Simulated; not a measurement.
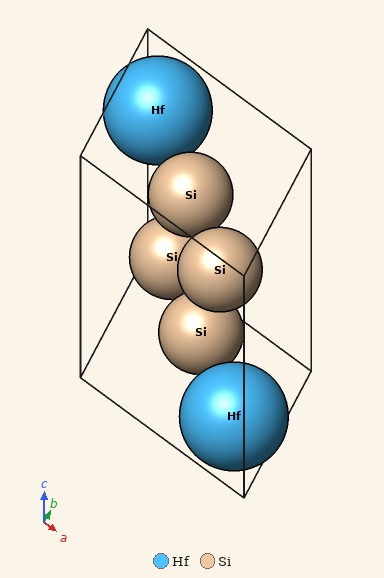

View slightly off an axis, drawn as a spheres-only model. The frame is the simulation cell; atoms at its boundary are shown with their periodic copies.

Here is the input:
```yaml
crystal:
  lattice:
    - [1.8412674739, -7.2960000363, 0.0]
    - [1.8412674739, 7.2960000363, 0.0]
    - [0.0, 0.0, 3.6597920196]
  atoms:
    - { symbol: Hf, position: [0.8945372356, 0.1054627644, 0.25] }
    - { symbol: Hf, position: [0.1054627644, 0.8945372356, 0.75] }
    - { symbol: Si, position: [0.5542797321, 0.4457202679, 0.25] }
    - { symbol: Si, position: [0.4457202679, 0.5542797321, 0.75] }
    - { symbol: Si, position: [0.250281829, 0.749718171, 0.25] }
    - { symbol: Si, position: [0.749718171, 0.250281829, 0.75] }
basis:
  ecutwfc: 420
kpoints:
  mp_grid: { grid: [10, 10, 10] }
  band_path:
    path:
      - [[0.0, 0.0, 0.0], [-0.5, 0.5, 0.0], [-0.26592224, 0.73407776, 0.0]]
      - [[0.26592224, 0.26592224, 0.0], [0.0, 0.0, 0.0], [0.0, 0.0, 0.5], [0.26592224, 0.26592224, 0.5]]
      - [[-0.26592224, 0.73407776, 0.5], [-0.5, 0.5, 0.5], [-0.5, 0.5, 0.0]]
      - [[0.0, 0.0, 0.0], [0.0, 0.5, 0.0], [0.0, 0.5, 0.5], [0.0, 0.0, 0.5], [-0.5, 0.5, 0.5]]
    npoints: 14
hamiltonian:
  xc: pbe
scf:
  occupations: { method: gaussian, width: 0.1 }
  n_extra_bands: 15
output:
  forces: true
  stress: true
  eigenvalues: true
  populations: true
  dos: { projected: true, de: 0.02, nscf_kmesh: { grid: [15, 15, 15] } }
  bader: true
  write_density: true
  write_potential: true
  elf: true
  volumetric_format: npy
```
Run as:
```sh
dft run input.yaml --threads 1 --pin off --max-ram 2560MiB --backend cpu --events-out ev --progress --plain --runs-dir out
```

Method used: unnamed code, DFT PBE, scalar-relativistic, plane waves, PAW. It ran with a kinetic-energy cutoff of 420 eV, the zone sampled with 10×10×10 points, Gaussian smearing of 0.1 eV, no spin polarisation.

### Predict the Bader charges.

Hf +1.35 e; Si -0.83 to -0.52 e.

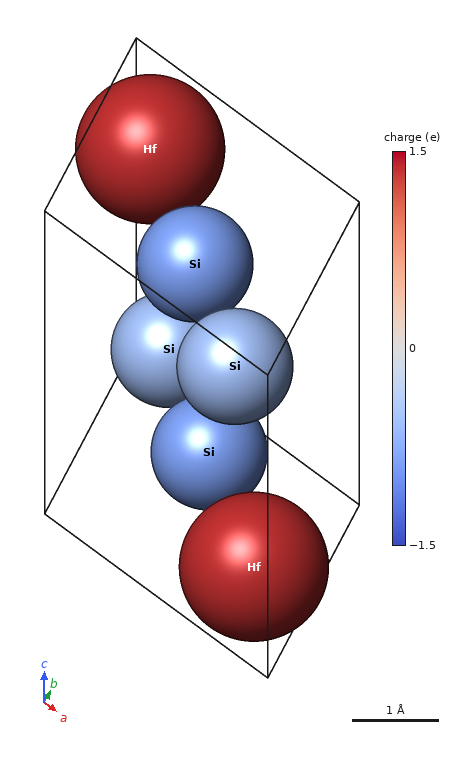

The atoms coloured by those charges.

Its origin is a structure as deposited in the Crystallography Open Database. Earlier steps of the study may have refined or changed the cell and positions. A calculation with the program used it as input.

Timing: a run of the PBE single point behind this (6 atoms in its input) took 3 min on one thread of Intel Xeon Platinum 8488C (Sapphire Rapids). The host was shared, so the time is rough. The program was a development build.
